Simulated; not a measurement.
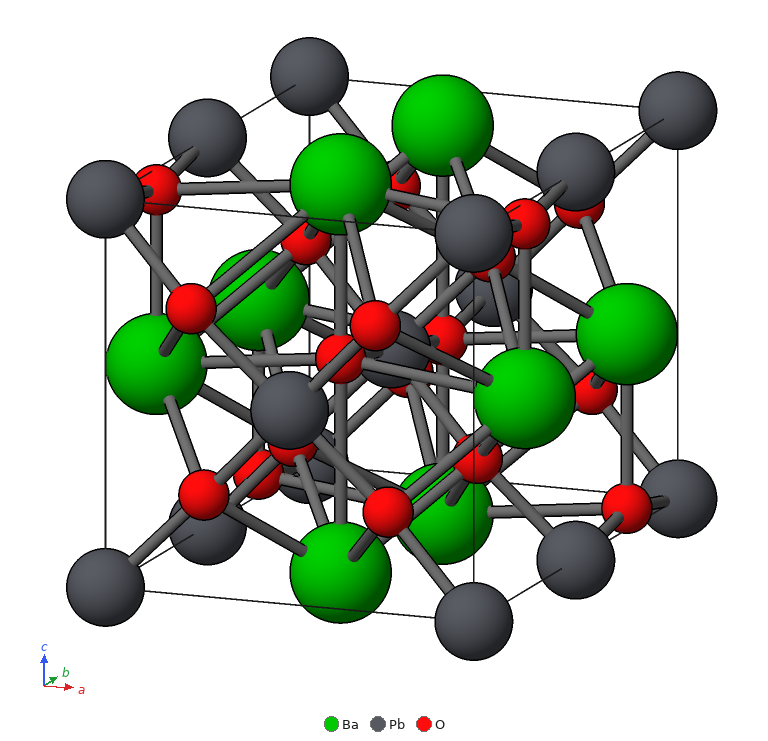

View slightly off an axis, drawn as a ball-and-stick model. The wireframe shows the conventional unit cell.

The box has a = 6.01 Å, b = 8.48 Å, c = 6.06 Å, α = 90.00°, β = 90.00°, γ = 90.00°.

The composition is BaPbO3.

State the lattice type.

Body-centred orthorhombic.

What is the Hermann-Mauguin symbol of the space group?

Imma (No. 74), with Ba on 4e, Pb on 4a, O on 8g and O on 4e.

What are the neighbours of Pb?

Six O in an octahedral arrangement at about 2.1 Å.

Describe the bonded network.

The bonds build a three-dimensional framework.

It goes back to a structure as deposited in the Crystallography Open Database. Earlier steps of the study may have refined or changed the cell and positions. It was run through an electronic-structure code as a DFT input.

At this level of theory the cell isn't at rest (compressed, at 7 GPa), so its distances can differ from those at equilibrium, the more so the softer the solid.

Cost: the PBE single point behind this (10 atoms in its input) took 38 s on 2 threads of Arm Neoverse V1, with a peak memory of 0.81 GiB. The host was shared with other jobs. The program was a development build.
